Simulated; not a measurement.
Input file:

```
crystal:
  lattice:
    - [0.0, 5.603381592, -5.603381592]
    - [5.603381592, 5.603381592, 0.0]
    - [5.603381592, 0.0, -5.603381592]
  atoms:
    - { symbol: Ga, position: [0.5003623737, -0.0036121284, 0.5026627454] }
    - { symbol: Ga, position: [0.4999503948, 0.5014163476, 0.502441149] }
    - { symbol: Ga, position: [-0.0102013994, -0.0113630871, 0.5334548782] }
    - { symbol: Ga, position: [-0.0055170712, 0.5016955205, 0.5029858904] }
    - { symbol: Ga, position: [0.52018878, -0.0044330107, -0.0028608561] }
    - { symbol: Ga, position: [0.4999123741, 0.5015736506, -0.0018599925] }
    - { symbol: Ga, position: [-0.0136927813, -0.0098837064, -0.0073170688] }
    - { symbol: Ga, position: [-0.0040923546, 0.5253495067, -0.0099324655] }
    - { symbol: Te, position: [0.116824665, 0.126826653, 0.1287053028] }
    - { symbol: As, position: [0.127171295, 0.6215573294, 0.1301463679] }
    - { symbol: As, position: [0.620135056, 0.128680018, 0.1298890396] }
    - { symbol: As, position: [0.6206093579, 0.6220694514, 0.1297072055] }
    - { symbol: As, position: [0.1275087149, 0.128938312, 0.6227945169] }
    - { symbol: As, position: [0.1272467111, 0.6215772382, 0.6231106183] }
    - { symbol: As, position: [0.6201788809, 0.1286287564, 0.623367259] }
    - { symbol: As, position: [0.6233320991, 0.6251496305, 0.62674791] }
  host:
    lattice:
      - [0.0, 2.801690796, 2.801690796]
      - [2.801690796, 0.0, 2.801690796]
      - [2.801690796, 2.801690796, 0.0]
    atoms:
      - { symbol: Ga, position: [0.0, 0.0, 0.0] }
      - { symbol: As, position: [0.75, 0.75, 0.75] }
total_charge: 1
basis:
  ecutwfc: 420
  xc_grid: 2
kpoints:
  mp_grid: { grid: [3, 3, 3], shift: [0.0, 0.0, 0.0] }
hamiltonian:
  xc: lda
scf:
  occupations: { method: gaussian, width: 0.02 }
output:
  forces: true
  stress: false
  eigenvalues: true
  charged_corrections:
    defect_position: [0.125, 0.125, 0.125]
    epsilon: [[15.8256, 0.0, 0.0], [0.0, 15.8256, 0.0], [0.0, 0.0, 15.8256]]
  write_density: true
  write_potential: true
  elf: true
  volumetric_format: npy
relax:
  adjacent_minimum: "off"
  f_tol: 0.025
  max_steps: 45
```

Command:

```sh
dft run input.yaml --threads 4 --pin off --max-ram 8192MiB --backend cpu --events-out ev --progress --plain --runs-dir out
```

The fields are those of the relaxed geometry.

Theory: DFT LDA, scalar-relativistic, plane waves, PAW.

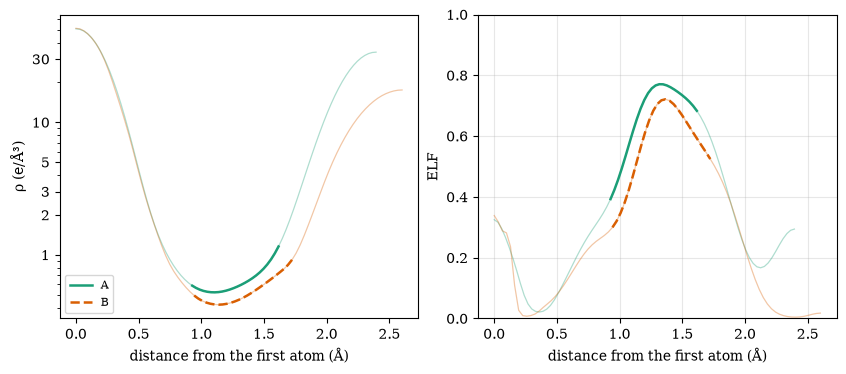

Ga$_{8}$TeAs$_{7}$ (cell charge +1, with a compensating background) (cell with a defect). Valence pseudo-density and electron localisation function along straight lines between neighbouring atoms. Thin, pale parts lie inside the atomic spheres.

The density is the valence pseudo-density of a PAW calculation; it isn't the true density close to the nuclei.

Question: Which curve belongs to which contact (Ga–As and Ga–Te)? The first atom named is at distance zero.

Answer: Curve A: Ga–As (2.39 Å): ρ at the midpoint is about 0.54 e/Å³; the ELF peaks at about 0.75 between the atoms; a covalent bond. Curve B: Ga–Te (2.60 Å): ρ at the midpoint is about 0.46 e/Å³; the ELF peaks at about 0.70 between the atoms.

Run time: the LDA relaxation behind this (16 atoms in its input) took 2 min (wall time) on 4 threads of Intel Xeon at 2.1 GHz (Emerald Rapids), with a peak memory of 1.5 GiB. The machine was shared, so the time is rough. The program was a development build.
